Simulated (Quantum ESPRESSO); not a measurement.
**Single-point calculation of AlCu**

- system: AlCu (Pm-3m, 2 atoms in the cell)
- method: Kohn-Sham DFT of a periodic cell, r2SCAN, SG15 PBE 1.2, no spin polarisation (Quantum ESPRESSO 7.5)

The structure derives from a Materials Project entry. The volume is scaled by 1.04.

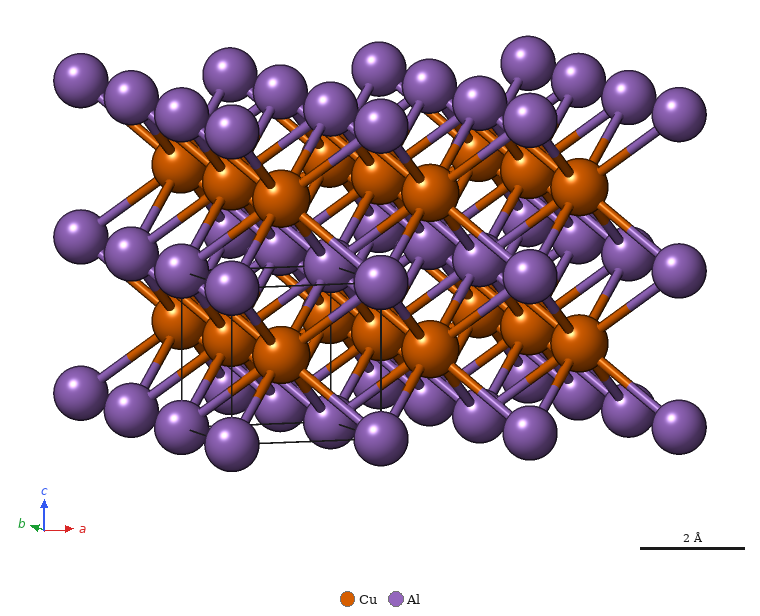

Fig. 1: The structure (ball-and-stick view of the cell of the calculation, repeated 3 × 3 × 2, seen slightly off an axis). An atom can appear more than once, as a periodic image. Near neighbours in the periodic cell (some may lie outside the picture): Cu has 8 Al at 2.63 Å; Al has 8 Cu at 2.63 Å.

## Input file
```
&CONTROL
  calculation = 'scf'
  prefix = 'pwscf'
  outdir = './tmp'
  pseudo_dir = './pseudo'
  tstress = .true.
  disk_io = 'nowf'
/
&SYSTEM
  ibrav = 0
  nat = 2
  ntyp = 2
  ecutwfc = 88
  nbnd = 22
  input_dft = 'r2scan'
  occupations = 'smearing'
  smearing = 'fd'
  degauss = 0.00367493
  nosym = .true.
  nr1 = 36
  nr2 = 36
  nr3 = 36
/
&ELECTRONS
  conv_thr = 1d-08
  electron_maxstep = 120
  mixing_beta = 0.5
/
ATOMIC_SPECIES
Cu    63.5460 Cu_ONCV_PBE-1.2.upf
Al    26.9815 Al_ONCV_PBE-1.2.upf
CELL_PARAMETERS angstrom
   3.0369544314    0.0000000000    0.0000000000
   0.0000000000    3.0369544314    0.0000000000
   0.0000000000    0.0000000000    3.0369544314
ATOMIC_POSITIONS crystal
Cu     0.5000000000    0.5000000000    0.5000000000
Al     0.0000000000    0.0000000000    0.0000000000
K_POINTS automatic
7 7 7 0 0 0
```

Run on 2 threads of Intel Xeon (Granite Rapids), 96 GiB of memory available, shared host.

Launch command:
```bash
OMP_NUM_THREADS=1 mpirun -n 2 pw.x -nk 2 -in pw.in > pw.out
```

## What the program printed
```
This program is part of the open-source Quantum ESPRESSO suite
     for quantum simulation of materials; please cite
         "P. Giannozzi et al., J. Phys.:Condens. Matter 21 395502 (2009);
         "P. Giannozzi et al., J. Phys.:Condens. Matter 29 465901 (2017);
         "P. Giannozzi et al., J. Chem. Phys. 152 154105 (2020);
          URL
     in publications or presentations arising from this work. More details at

     IMPORTANT: XC functional enforced from input :
     Exchange-correlation= R2SCAN
                           (   0   0   0   0   0 497 498)
     Any further DFT definition will be discarded
     Please, verify this is what you really want

     K-points division:     npool     =       2
     Subspace diagonalization in iterative solution of the eigenvalue problem:
     a serial algorithm will be used

     G-vector sticks info
     --------------------
     sticks:   dense  smooth     PW     G-vecs:    dense   smooth      PW
     Sum         933     933    277                21079    21079    3407

     Using Slab Decomposition

     bravais-lattice index     =            0
     lattice parameter (alat)  =       5.7390  a.u.
     unit-cell volume          =     189.0216 (a.u.)^3
     number of atoms/cell      =            2
     number of atomic types    =            2
     number of electrons       =        30.00
     number of Kohn-Sham states=           22
     kinetic-energy cutoff     =      88.0000  Ry
     charge density cutoff     =     352.0000  Ry
     scf convergence threshold =      1.0E-08
     mixing beta               =       0.5000
     number of iterations used =            8  plain     mixing
     Exchange-correlation= R2SCAN
                           (   0   0   0   0   0 497 498)

     celldm(1)=   5.739012  celldm(2)=   0.000000  celldm(3)=   0.000000
     celldm(4)=   0.000000  celldm(5)=   0.000000  celldm(6)=   0.000000

     crystal axes: (cart. coord. in units of alat)
               a(1) = (   1.000000   0.000000   0.000000 )
               a(2) = (   0.000000   1.000000   0.000000 )
               a(3) = (   0.000000   0.000000   1.000000 )

     reciprocal axes: (cart. coord. in units 2 pi/alat)
               b(1) = (  1.000000  0.000000  0.000000 )
               b(2) = (  0.000000  1.000000  0.000000 )
               b(3) = (  0.000000  0.000000  1.000000 )

     PseudoPot. # 1 for Cu read from file:
     Cu_ONCV_PBE-1.2.upf
     Pseudo is Norm-conserving, Zval = 19.0
     Generated using ONCVPSP code by D. R. Hamann
     Using radial grid of  602 points,  6 beta functions with:
                l(1) =   0
                l(2) =   0
                l(3) =   1
                l(4) =   1
                l(5) =   2
                l(6) =   2

     PseudoPot. # 2 for Al read from file:
     Al_ONCV_PBE-1.2.upf
     Pseudo is Norm-conserving, Zval = 11.0
     Generated using ONCVPSP code by D. R. Hamann
     Using radial grid of  602 points,  4 beta functions with:
                l(1) =   0
                l(2) =   0
                l(3) =   1
                l(4) =   1

     atomic species   valence    mass     pseudopotential
     Cu               19.00    63.54600     Cu( 1.00)
     Al               11.00    26.98150     Al( 1.00)

     No symmetry found

   Cartesian axes

     site n.     atom                  positions (alat units)
         1        Cu     tau(   1) = (   0.5000000   0.5000000   0.5000000  )
         2        Al     tau(   2) = (   0.0000000   0.0000000   0.0000000  )

     number of k points=   172  Fermi-Dirac smearing, width (Ry)=  0.0037

     Number of k-points >= 100: set verbosity='high' to print them.

     Dense  grid:    21079 G-vectors     FFT dimensions: (  36,  36,  36)

     WARNING: libxc functional with ID  497 depends
      on external parameters: check the user_guide of
      QE if you need to modify them or to check their
      default values.

     WARNING: libxc functional with ID  498 depends
      on external parameters: check the user_guide of
      QE if you need to modify them or to check their
      default values.

     Initial potential from superposition of free atoms

     starting charge      29.8918, renormalised to      30.0000
     Starting wfcs are random

     Self-consistent Calculation

     iteration #  1     ecut=    88.00 Ry     beta= 0.50
     Davidson diagonalization with overlap
     ethr =  1.00E-02,  avg # of iterations = 10.1

     total energy              =    -503.69920517 Ry
     estimated scf accuracy    <     235.37194629 Ry

     iteration #  2     ecut=    88.00 Ry     beta= 0.50
     Davidson diagonalization with overlap
     ethr =  1.00E-02,  avg # of iterations =  1.0

     total energy              =    -503.74633352 Ry
     estimated scf accuracy    <      61.17097808 Ry

     iteration #  3     ecut=    88.00 Ry     beta= 0.50
     Davidson diagonalization with overlap
     ethr =  1.00E-02,  avg # of iterations =  1.0

     total energy              =    -503.75274352 Ry
     estimated scf accuracy    <       3.46814855 Ry

     iteration #  4     ecut=    88.00 Ry     beta= 0.50
     Davidson diagonalization with overlap
     ethr =  1.00E-02,  avg # of iterations =  1.0

     total energy              =    -503.76109891 Ry
     estimated scf accuracy    <       0.43850370 Ry

     iteration #  5     ecut=    88.00 Ry     beta= 0.50
     Davidson diagonalization with overlap
     ethr =  1.46E-03,  avg # of iterations =  1.0

     total energy              =    -503.76335807 Ry
     estimated scf accuracy    <       0.00804667 Ry

     iteration #  6     ecut=    88.00 Ry     beta= 0.50
     Davidson diagonalization with overlap
     ethr =  2.68E-05,  avg # of iterations =  1.7

     total energy              =    -503.76344260 Ry
     estimated scf accuracy    <       0.00044823 Ry

     iteration #  7     ecut=    88.00 Ry     beta= 0.50
     Davidson diagonalization with overlap
     ethr =  1.49E-06,  avg # of iterations =  3.1

     total energy              =    -503.76344017 Ry
     estimated scf accuracy    <       0.00067879 Ry

     iteration #  8     ecut=    88.00 Ry     beta= 0.50
     Davidson diagonalization with overlap
     ethr =  1.49E-06,  avg # of iterations =  1.1

     total energy              =    -503.76344710 Ry
     estimated scf accuracy    <       0.00005797 Ry

     iteration #  9     ecut=    88.00 Ry     beta= 0.50
     Davidson diagonalization with overlap
     ethr =  1.93E-07,  avg # of iterations =  1.0

     total energy              =    -503.76344747 Ry
     estimated scf accuracy    <       0.00002940 Ry

     iteration # 10     ecut=    88.00 Ry     beta= 0.50
     Davidson diagonalization with overlap
     ethr =  9.80E-08,  avg # of iterations =  1.0

     total energy              =    -503.76344765 Ry
     estimated scf accuracy    <       0.00000094 Ry

     iteration # 11     ecut=    88.00 Ry     beta= 0.50
     Davidson diagonalization with overlap
     ethr =  3.14E-09,  avg # of iterations =  1.0

     total energy              =    -503.76344766 Ry
     estimated scf accuracy    <       0.00000001 Ry

     iteration # 12     ecut=    88.00 Ry     beta= 0.50
     Davidson diagonalization with overlap
     ethr =  3.67E-11,  avg # of iterations =  1.1

     total energy              =    -503.76344766 Ry
     estimated scf accuracy    <       0.00000010 Ry

     iteration # 13     ecut=    88.00 Ry     beta= 0.50
     Davidson diagonalization with overlap
     ethr =  3.67E-11,  avg # of iterations =  1.0

     total energy              =    -503.76344766 Ry
     estimated scf accuracy    <       0.00000001 Ry

     iteration # 14     ecut=    88.00 Ry     beta= 0.50
     Davidson diagonalization with overlap
     ethr =  3.67E-11,  avg # of iterations =  1.0

     End of self-consistent calculation

     Number of k-points >= 100: set verbosity='high' to print the bands.

     the Fermi energy is    14.6482 ev

!    total energy              =    -503.76344766 Ry
     estimated scf accuracy    <          3.0E-11 Ry
     smearing contrib. (-TS)   =      -0.00044709 Ry
     internal energy E=F+TS    =    -503.76300057 Ry

     The total energy is F=E-TS. E is the sum of the following terms:
     one-electron contribution =    -314.40183528 Ry
     hartree contribution      =     158.03724121 Ry
     xc contribution           =     -50.69462151 Ry
     ewald contribution        =    -296.70378499 Ry

     convergence has been achieved in  14 iterations

     Computing stress (Cartesian axis) and pressure

          total   stress  (Ry/bohr**3)                   (kbar)     P=      -69.76
  -0.00047424   0.00000000   0.00000000          -69.76        0.00        0.00
   0.00000000  -0.00047424   0.00000000            0.00      -69.76        0.00
   0.00000000   0.00000000  -0.00047424            0.00        0.00      -69.76

=------------------------------------------------------------------------------=
   JOB DONE.
=------------------------------------------------------------------------------=
```

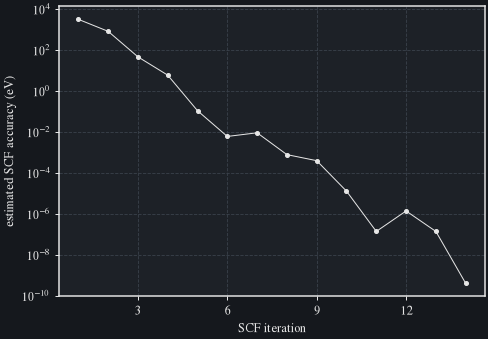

Fig. 2: Convergence of the self-consistent field: estimated SCF accuracy against the iteration. The field takes 14 iterations in all.

## Results in brief

```json
{"quantity": "outcome", "value": "converged"}
{"quantity": "space group (tolerance 0.01 Å)", "value": "Pm-3m (221)"}
{"quantity": "electrons treated", "value": "30"}
{"quantity": "free energy", "value": "−6854.0509 eV"}
{"quantity": "Fermi energy", "value": "14.648 eV"}
{"quantity": "gap on the k-point mesh", "value": "none (metallic)"}
{"quantity": "pressure", "value": "−6.98 GPa"}
{"quantity": "wall time", "value": "1.8 min (CPU time 3.7 min)"}
{"quantity": "peak memory", "value": "0.3 GiB"}
```

## Notes

Further notes kept with the run: potentials made for another functional. Points of doubt noted for this run: coarse mesh; potentials made for another functional. The cell is under a tension of 7.0 GPa at this level, so it is not at its volume of zero pressure.
